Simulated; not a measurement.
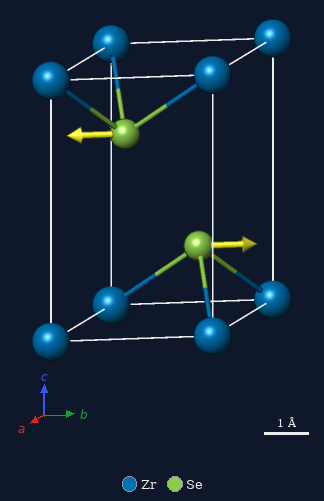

Phonons of solid ZrSe$_{2}$, at the zone centre. The optical levels lie at 107 (×2), 144 (×2), 190, 247 cm⁻¹. One mode is drawn. The yellow arrows give the relative displacements of the atoms. A ball-and-stick model of the cell of the calculation, seen slightly off an axis.

Computed with DFT PBEsol, scalar-relativistic, plane waves, PAW. Set-up: plane-wave cutoff 420 eV; k-point mesh 12 × 12 × 6; occupations gaussian; smearing width 0.02 eV; no spin polarisation.

Frequencies are those without the non-analytic (LO–TO) term.

Which of these frequencies is the drawn mode's?

The level at 144 cm⁻¹. This is the E_g mode (doubly degenerate; one member of the set is drawn), optical level 2 of 4, counted from below, Raman-active by symmetry. The Zr atoms stay at rest; all motion is along b; atoms of one kind move against one another, with no net shift of their sublattice.

Timing: the PBEsol phonon run behind this took 3.5 min (wall time) on one thread of Arm Neoverse V2, with a peak memory of 1.7 GiB. The host was shared, so the time is rough. The program was a development build.
